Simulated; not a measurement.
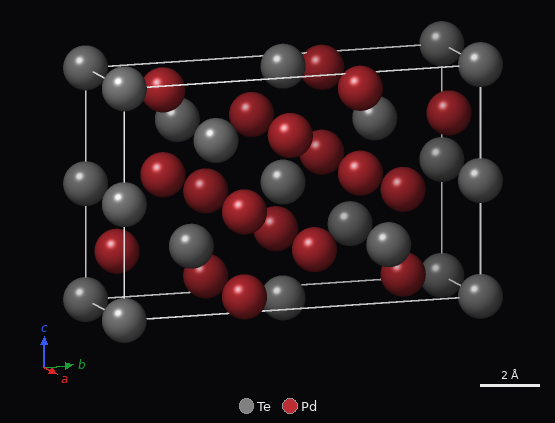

The crystal in a spheres-only representation, seen slightly off an axis. The frame is the conventional unit cell; atoms at its boundary are shown with their periodic copies. Cell: a = 3.93 Å, b = 12.82 Å, c = 8.01 Å, α = 90.00°, β = 90.00°, γ = 90.00°.

The cell started as a structure listed in the Materials Project. Earlier steps of the study, as a rule a relaxation of our own, may have changed the cell and positions, so they can lie some per cent off the listed ones. It was the input of a calculation with the program.

Question: Notes on the structure:

Answer: Chemical formula Te2Pd3. Space group Cmcm (No. 63), lattice base-centred orthorhombic. The cell has 20 atoms, namely 8 Te, 12 Pd. Pd is coordinated by five Te at about 2.7 to 2.9 Å. Te takes two kinds of site: 4a with eight Pd in a distorted cubic arrangement at about 2.8 to 2.9 Å; 4c with seven Pd at about 2.7 Å. Some metal-metal contacts may not be counted.

Level of theory and settings: DFT LDA, scalar-relativistic, plane waves, PAW, a kinetic-energy cutoff of 420 eV, k-points about 0.17 Å⁻¹ apart, Gaussian smearing of 0.1 eV, no spin polarisation.

Question: Classify it as metallic or gapped, with the value.

Answer: No gap: in this calculation bands cross the Fermi level.

Question: How charged are the atoms, by the Bader scheme?

Answer: Te +0.22 to +0.31 e; Pd -0.18 e.

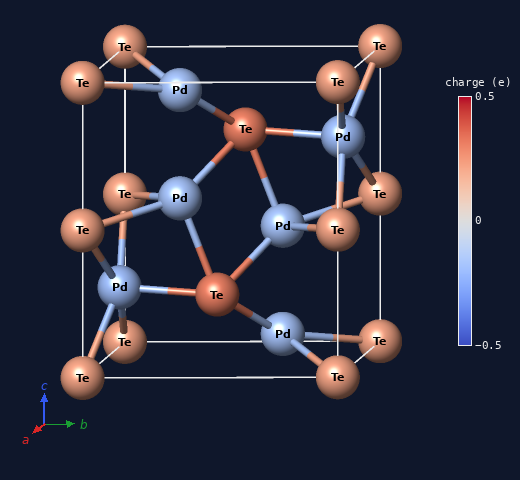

The atoms coloured by those charges. The run's cell of 10 atoms is drawn in a reduced setting, so axes and origin can differ from the first picture.

Question: Is this an equilibrium geometry for the method given?

Answer: No. The largest force is 0.06 eV/Å, on Pd. The pressure is -8.7 GPa, so the cell would contract.

Timing: a run of the LDA single point behind this (10 atoms in its input) took 2.3 min (wall time) on 4 threads of Intel Xeon Platinum 8259CL (Skylake/Cascade Lake), with a peak memory of 3.2 GiB. Command: `dft run input.yaml --threads 4 --pin off --max-ram 8192MiB --backend cpu --events-out ev --progress --plain --runs-dir out`. The host was shared, so the time is rough. The program was a development build.
